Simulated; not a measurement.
**SrSn₂As₂: densities and their changes**

Space group R-3m. No gap opens at this level; semilocal functionals can close small gaps.

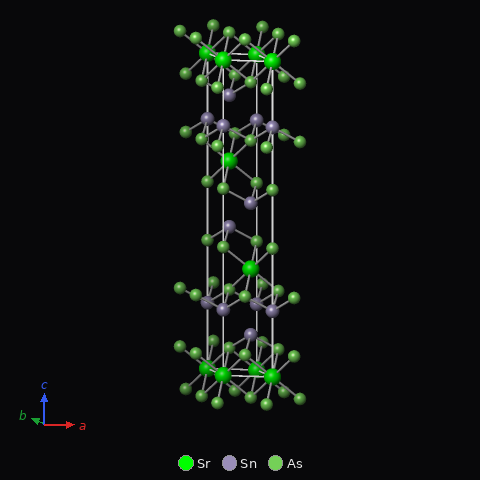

The conventional cell.

Input

```
crystal:
  lattice:
    - [-2.102, 3.6407707975, 0.0]
    - [-4.204, 0.0, 0.0]
    - [-2.102, 1.2135902658, 8.9086666667]
  atoms:
    - { symbol: Sr, position: [0.0, 0.0, 0.0] }
    - { symbol: Sn, position: [0.7914, 0.7914, 0.6258] }
    - { symbol: Sn, position: [0.2086, 0.2086, 0.3742] }
    - { symbol: As, position: [0.59264, 0.59264, 0.22208] }
    - { symbol: As, position: [0.40736, 0.40736, 0.77792] }
basis:
  ecutwfc: 500
  fft_grid_basis: typed
kpoints:
  mp_grid: { grid: [9, 9, 10] }
hamiltonian:
  xc: r2scan
scf:
  occupations: { method: gaussian, width: 0.05 }
output:
  forces: true
  stress: true
  eigenvalues: true
  bader: true
  write_density: true
  volumetric_format: npy
  elf: true
```

Command:

```sh
dft run input.yaml --threads 2 --pin off --max-ram 4096MiB --backend cpu --events-out ev --progress --plain --runs-dir out
```

The picture shows the conventional cell (a = 4.20 Å, b = 4.20 Å, c = 26.73 Å, α = 90.00°, β = 90.00°, γ = 120.00°).

These are results of DFT r2SCAN, scalar-relativistic, plane waves, PAW, not measurements.

Core electrons are frozen (PAW), so the maps are meaningful between the atoms, not at the nuclei.

## 1. Bonding charge

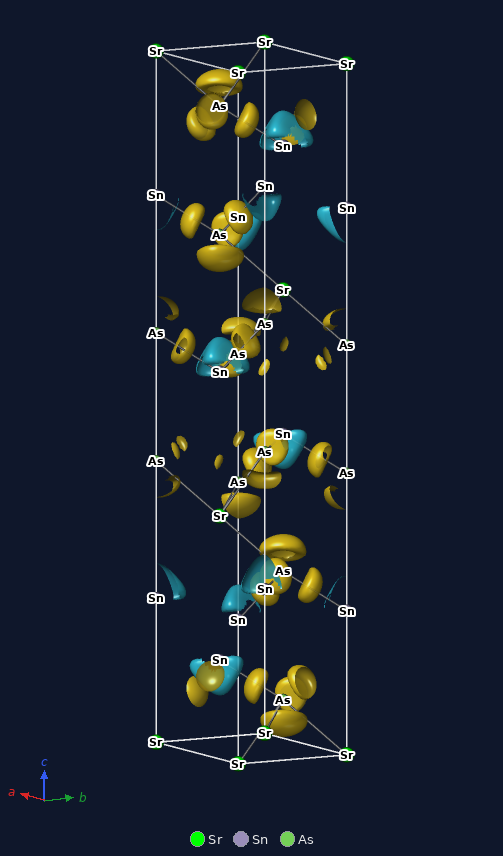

Density of the crystal less the sum of free-atom densities: yellow surfaces at +0.04 and cyan ones at −0.04 e/Å³, in the conventional cell seen at an oblique angle (the regions close to the nuclei are left out). Cores are masked to 1.0 Å (Sr), 0.9 Å (Sn) and 0.8 Å (As).

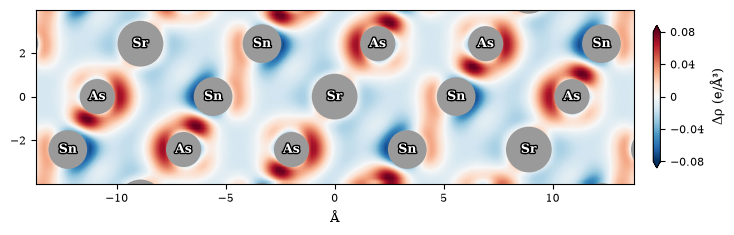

The same field as a map on the (110) plane of the conventional cell, with grey discs over the atomic cores.

Describe the bonding charge.

As–Sn (2.78 Å): Δρ is +0.07 e/Å³ at the midpoint, with a peak of 0.08 e/Å³ 1.2 Å from As: bond charge of a polar bond.
As–Sr (3.13 Å): Δρ is +0.018 e/Å³ at the midpoint, so little or no bond charge builds up halfway.
Sn–Sn (3.30 Å): Δρ is +0.03 e/Å³ at the midpoint.
Over the whole cell, outside the masked cores, the largest gain, 0.08 e/Å³, lies 1.2 Å from an arsenic nucleus and 1.6 Å from a tin one, and the largest loss, 0.07 e/Å³, lies 1.0 Å from a tin nucleus.
In all about 0.23 e an atom is rearranged against the free atoms.
Bader charges: Sr +1.41, Sn +0.53 and As −1.24 e.

## 2. States by energy

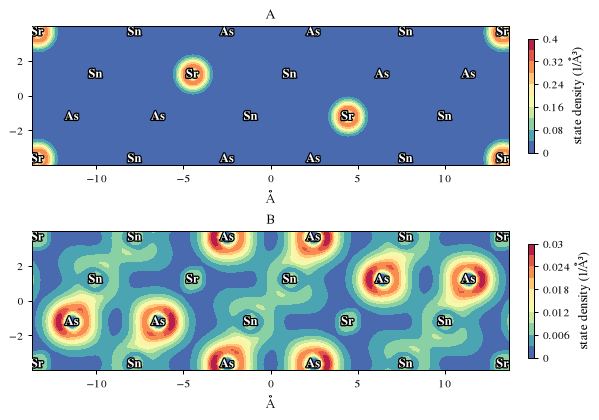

SrSn₂As₂: densities of the states in two energy windows, on the (110) plane of the conventional cell.

Match the panels to the energy ranges (zero at the Fermi level): −19.10 to −18.80 eV and −5.9 to −2.9 eV.

Panel A: −19.10 to −18.80 eV, a separate group of bands (semicore or deep states), mainly Sr 4p (over 95 %).
Panel B: −5.9 to −2.9 eV, the middle third of the occupied valence band, mainly As 4p (60 %) and Sn 5p (30 %).
The characters are Löwdin shares on a minimal set of atomic orbitals.

## 3. Another level of theory

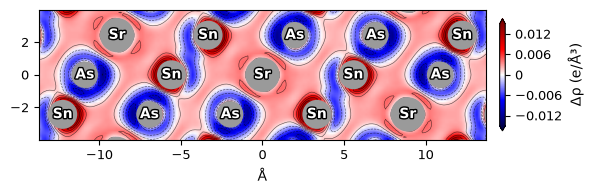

SrSn₂As₂: difference of two self-consistent densities at the same geometry, ρ(PBEsol) − ρ(r2SCAN), on the (110) plane of the conventional cell. Grey discs cover the cores, where the PAW densities can't be compared. Cores are masked to 1.0 Å (Sr), 0.9 Å (Sn) and 0.8 Å (As).

Both runs: unnamed code, scalar-relativistic, plane waves and PAW, cutoffs of 420 and 500 eV, same k-points and PAW files (made with PBE).

How does the change of level move the electrons?

Against r2SCAN, and outside the masked cores, the largest gain lies at the edge of the masked core of Sn, and the largest loss, 0.012 e/Å³, lies 1.1 Å from an arsenic nucleus. Bader charges are Sr +1.41, Sn +0.53 and As −1.24 e with r2SCAN and Sr +1.32, Sn +0.46 and As −1.12 e with PBEsol. At this volume the pressure is 1 GPa with r2SCAN and 0 GPa with PBEsol.

## 4. Putting it together

Charge passes from Sr (Pauling electronegativity 0.95, the largest loss an atom) to As (2.18, the largest gain), the direction that the scale predicts; the Bader charges fall short of whole formal charges, as they usually do.

Time and hardware: 3 timed runs behind this (inputs of 5 atoms) took 65 s to 1.9 min of wall time each, on 2 threads of Intel Xeon Platinum 8259CL (Skylake/Cascade Lake). The hosts were shared, so the times are rough. The program was a development build.
